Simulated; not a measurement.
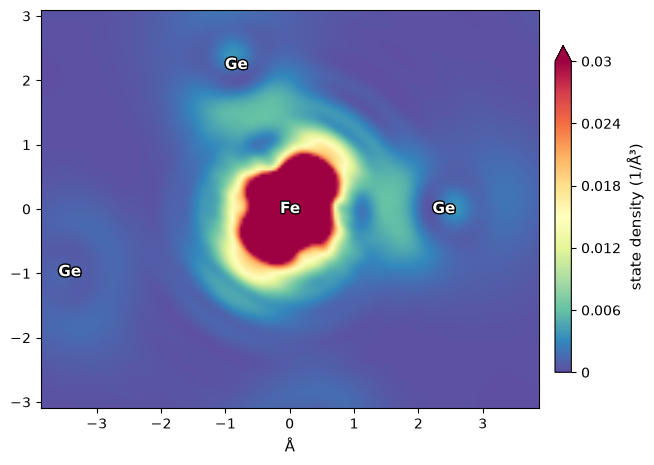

Fe on a germanium site in Ge (48-site supercell, relaxed). Density of the Kohn–Sham states between −0.25 and +0.25 eV from the Fermi level, scaled to one electron: a map on a plane through the defect site (centre) and two of its neighbours; periodic copies of the defect may show near the edges.

Host space group P4_32_12; k mesh 2×2×2, Gaussian smearing of 0.05 eV; spin-polarised. The defect started at one place with small seeded moments; other sites and spin states weren't tried.

Level of theory: DFT PBE, scalar-relativistic, plane waves, PAW.

In a PAW calculation such maps are meaningful between the atoms, not at the nuclei.

> Describe this state.

The summed density of these states is partly localised: about 55 % of it stands above the even share that like atoms far from the site hold, and about 50 % lies on the five atoms within 2.5 Å of the site, out of 48. The largest shares are on the Fe atom at the site (40 %).
- Shares are sums over atomic cells sized by the Bader volumes.
- The cell has no gap at its Fermi level, and in so small a cell a shallow state also piles up near the site, so this doesn't show a bound level.
- Projected on a minimal set of atomic orbitals, a measure other than the cells, its character is Ge 4p (55 %), Fe 3d (40 %) and Ge 4s (10 %).
- The window holds 4.2 one-electron states a cell.
- The perfect supercell's gap on this k mesh is 0.8 eV (semilocal functionals narrow gaps, and a coarse mesh can miss the band edges).

Run times: 11 min (state densities), 36 s (perfect supercell) and 8.3 min (neutral defect), on 8 threads of Arm Neoverse N1 (shared host).
